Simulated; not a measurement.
# TiS: elastic constants

This session takes TiS and sets out to relax to small forces and stress and get the elastic tensor.

Method: DFT PBE, scalar-relativistic, plane waves, PAW.

1 further run of the same task is left out (set aside as unsound or not needed).

**1. The system as given**

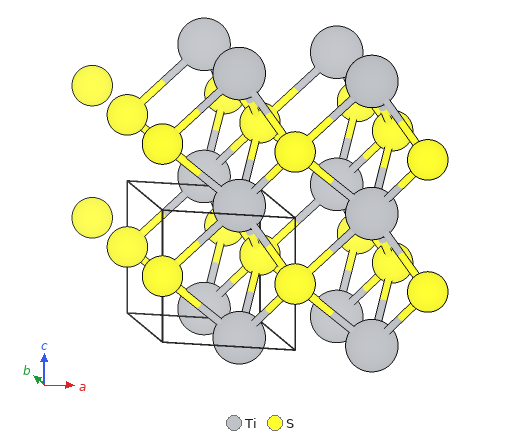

Start, viewed slightly off an axis; titanium light grey, sulfur yellow. 2×2×2 cells are drawn. Atoms on the faces are drawn again on the opposite ones.

As a file:

```cif
data_structure
_symmetry_space_group_name_H-M 'P 1'
_symmetry_Int_Tables_number 1
_cell_length_a 3.2677
_cell_length_b 3.2677
_cell_length_c 3.2196
_cell_angle_alpha 90.000
_cell_angle_beta 90.000
_cell_angle_gamma 120.000
_cell_volume 29.77
loop_
_atom_site_label
_atom_site_type_symbol
_atom_site_fract_x
_atom_site_fract_y
_atom_site_fract_z
_atom_site_occupancy
Ti1 Ti 0.66667 0.33333 0.00000 1
S1 S 0.00000 0.00000 0.50000 1
```

It goes back to an entry of the Materials Project, which need not be the stable form.

It is the result of an earlier relaxation at this level (volume 14.89 Å³/atom; gap on the mesh: none (metal)).

**2. Tight relaxation for the response runs, with the smearing for a metal**

The response runs start from a cell at rest, found with their own mesh and filling of the bands.

The input, input.yaml:

```yaml
crystal:
  lattice:
    - [3.2676892903, 0.0, 0.0]
    - [-1.6338446452, 2.8299019371, 0.0]
    - [0.0, 0.0, 3.2196235268]
  atoms:
    - { symbol: Ti, position: [0.6666666667, 0.3333333333, 0.0] }
    - { symbol: S, position: [0.0, 0.0, 0.5] }
basis:
  ecutwfc: 420
kpoints:
  mp_grid: { grid: [15, 15, 14] }
hamiltonian:
  xc: pbe
scf:
  occupations: { method: fermi_dirac, width: 0.15 }
output:
  forces: true
  stress: true
  eigenvalues: true
relax:
  adjacent_minimum: "off"
  f_tol: 0.001
  max_steps: 60
  cell: { stress_tol: 0.01 }
```

On the command line:

```bash
$ dft run input.yaml --threads 1 --pin off --max-ram 2560MiB --backend cpu --events-out ev --progress --plain --runs-dir out
```

What it wrote, cut to the lines that bear on the results:

```text
Warning: RAYON_NUM_THREADS=1 ignored (pool sized by the plan → 1); use --threads N
[...]
Pseudopotentials: kind: paw
Pseudopotential: Ti, paw, valence charge 12, recommended cutoff 420 eV (normal), Ti.paw
Pseudopotential: S, paw, valence charge 6, recommended cutoff 420 eV (normal), S.paw
Functional definition: PBE
[...]
Crystal: 2 atoms, lattice volume = 29.773 Å³
Basis set: ecut = 420 eV, 611 PW (Γ), exchange–correlation on 48×48×48 points (8 copies of the dense FFT grid, shifted against one another)
Bands: 13, of which v1, the nominal top of the filled ones, is band 9 counted from 1 (8 counted from 0)
Symmetry: 12 space group operations
Space group: P-6m2 (ITA 187), of the structure as read, at distance tolerance 3.1e-5 Å
k-points: 216 of 3150 (time reversal used)
[...]
SCF iter   1: F=—  HF=-3404.730456 eV  |F-HF|=—  |Δ(HF+E_count)|=         —  Δρ=5.63e-3  dr2=7.38e-3  ethr=1.77e-3  ⟨swp⟩=5.0  Hψ=14568  notcnv=0
[...]
relax step   1: F+E_penalty+E_count = -3404.72933457 eV  Δ(F+E_penalty+E_count) = +0.000e0 eV  max|allowed force component| = 1.388e-17 eV/Å  Δτ_max = 0.0000 Å  P = +0.213 GPa  Ω = 29.773 Å³  (6 SCF iters, dr2 threshold 1.00e-7 eV, accepted)
[...]
relax step   4: F+E_penalty+E_count = -3404.72942661 eV  Δ(F+E_penalty+E_count) = +3.593e-8 eV  max|allowed force component| = 1.388e-17 eV/Å  Δτ_max = 0.0000 Å  P = +0.005 GPa  Ω = 29.828 Å³  energy of the carried Pulay correction = -5.431e-6 eV  (6 SCF iters, dr2 threshold 2.40e-9 eV, accepted)
[...]
relax step   5: F+E_penalty+E_count = -3404.72943131 eV  Δ(F+E_penalty+E_count) = -4.695e-6 eV  max|allowed force component| = 9.252e-18 eV/Å  Δτ_max = 0.0000 Å  P = +0.005 GPa  Ω = 29.828 Å³  stress off target by 5.95e-3 GPa  SCF on the basis re-selected at this cell (its energy is not [...]
SCF converged after 8 iterations
Free energy (F): -3404.729431 eV
[...]
E sigma→0 (E₀):  -3404.701831 eV
Entropy (-TS):   -0.055201 eV (-27.600 meV/atom)
Fermi energy:    13.566036 eV
[...]
--- Forces (eV/Å), atoms counted from 1 ---
  atom   1  Ti    -0.00000000    -0.00000000     0.00000000
  atom   2  S     -0.00000000    -0.00000000     0.00000000
[...]
--- Stress (GPa, compression-positive) ---
        0.003979       0.000000       0.000000
        0.000000       0.003979       0.000000
        0.000000       0.000000       0.005947
  P = ⅓ Tr σ = 0.0046 GPa (0.046 kbar)
--- Band table (eV; the first three rows and the last of 216) ---
  k-point 0: bands = ["-43.6823", "-20.0016", "-19.8358", "-19.8358", "-2.2082", "10.3731", "10.3731", "10.8078", "11.4258", "14.8502", "14.8502", "16.1448", "16.1448"]
[...]
--- Relaxed structure (4 steps of the walk, 4 accepted, 1 SCFs on fresh bases) ---
  F+E_penalty+E_count = -3404.72943131 eV   max|allowed force component| = 9.252e-18 eV/Å   (the final SCF, on the basis selected at the relaxed cell)
  cell:  # Å, volume = 29.8281 Å³
    - [3.272315942382414, 2.8908299379878057e-11, 0.0]
    - [-1.6361579712162426, 2.833908735297532, 0.0]
    - [0.0, 0.0, 3.2165051134533043]
  atoms:
    - { symbol: Ti, position: [0.6666666666666667, 0.3333333333333333, 0.0] }
    - { symbol: S, position: [-2.775557561562892e-17, -5.557940956527619e-34, 0.5] }
```

Run time: 52 s. Hardware: 1 thread of Arm Neoverse V1, shared host; peak memory 0.4 GiB.

Step by step:

| step | energy from step 1 (eV/cell) | largest force component (eV/Å) | pressure (GPa) | volume (Å³) |
| --- | --- | --- | --- | --- |
| 1 | 0.0000 | 0.0000 | 0.21 | 29.77 |
| 2 | 0.0000 | 0.0000 | -0.01 | 29.84 |
| 3 | -0.0001 | 0.0000 | 0.02 | 29.83 |
| 4 | -0.0001 | 0.0000 | 0.00 | 29.83 |
| 5 | -0.0001 | 0.0000 | 0.00 | 29.83 |

Step 1 is the start. Step 5 repeats the geometry before it on a plane-wave basis chosen anew for that cell, so its energy need not be comparable with the rows above.

|  | before | after | change |
| --- | --- | --- | --- |
| a (Å) | 3.268 | 3.272 | +0.1 % |
| b (Å) | 3.268 | 3.272 | +0.1 % |
| c (Å) | 3.220 | 3.217 | -0.1 % |
| volume (Å³/atom) | 14.89 | 14.91 | +0.2 % |
| shortest distance (Å) | 2.480 | 2.481 | 0.0 % |
| space group (0.01 Å) | P-6m2 | P-6m2 | same |

Forces and stress were held to the start's 12 operations: a distortion of lower symmetry was not tested.

[end of part 1 of 2]
